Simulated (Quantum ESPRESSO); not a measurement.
System: CrCl3, space group R-3 (No. 148), 8 atoms in the primitive cell.

```cif
data_structure
_symmetry_space_group_name_H-M 'R-3:H'
_symmetry_Int_Tables_number 148
_cell_length_a 5.9961
_cell_length_b 5.9961
_cell_length_c 17.8852
_cell_angle_alpha 90.000
_cell_angle_beta 90.000
_cell_angle_gamma 120.000
_cell_volume 556.88
loop_
_atom_site_label
_atom_site_type_symbol
_atom_site_symmetry_multiplicity
_atom_site_Wyckoff_symbol
_atom_site_fract_x
_atom_site_fract_y
_atom_site_fract_z
_atom_site_occupancy
Cr1 Cr 6 c 0.33333 0.66667 0.33320 1
Cl1 Cl 18 f 0.35598 0.00030 0.07467 1
```

Method: LDA, GBRV 1.5 LDA, collinear spin, ferromagnetic start, no spin-orbit coupling, 6×6×6 k mesh, 612 eV cutoff, Fermi-Dirac smearing of 0.05 eV (Quantum ESPRESSO 7.5).

What does the calculation give for the electronic structure? The path is Γ–L–B1|B–Z–Γ–X|Q–F–P1–Z|L–P.

The material is gapped. The gap along this path is 1.35 eV, from the valence-band top at L to the conduction-band bottom at F; the smallest direct gap within one spin, at F, is only slightly larger at 1.40 eV. The top filled level has spin up and the bottom empty one spin up. The two spin channels differ: the cell has a net moment of 6.0 μB, with spin up in the majority.

The run ends ferromagnetic, with 6.00 μB a cell. The magnetic state is the one that this start led to; another may lie lower. LDA, GGA and most meta-GGA functionals understate gaps. The cell is at −4 GPa in this functional. The cell is a database's computed one. In reduced coordinates of the cell that was run, L is (0.5, 0, 0), B1 is (0.5, 0.223, −0.223), B is (0.777, 0.5, 0.223), Z is (0.5, 0.5, 0.5), X is (0.361, 0, −0.361), Q is (0.639, 0.361, 0), F is (0.5, 0.5, 0), P1 is (0.639, 0.639, 0.223) and P is (0.777, 0.361, 0.361).

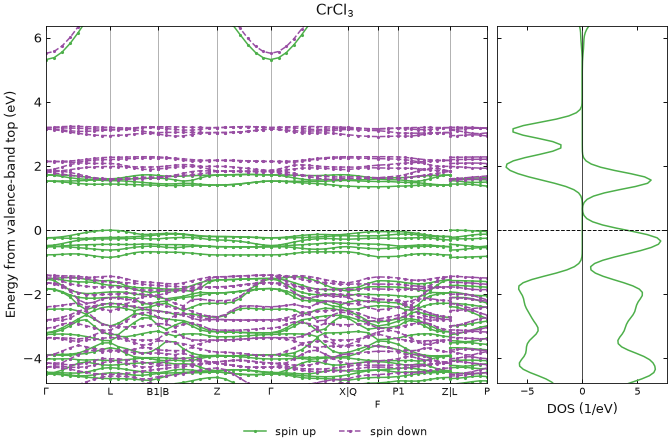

Band structure and density of states. Energies are counted from the top of the valence band. Spin-down states are drawn negative. The DOS curve is built from the levels of the k mesh with Gaussians 0.55 eV wide, which also blur the band edges; ripples of that width can come from the mesh.

The LDA band structure behind this (8 atoms in its input) took 19 min (wall time) on 2 MPI ranks of Arm Neoverse V2. The host was shared with other jobs.
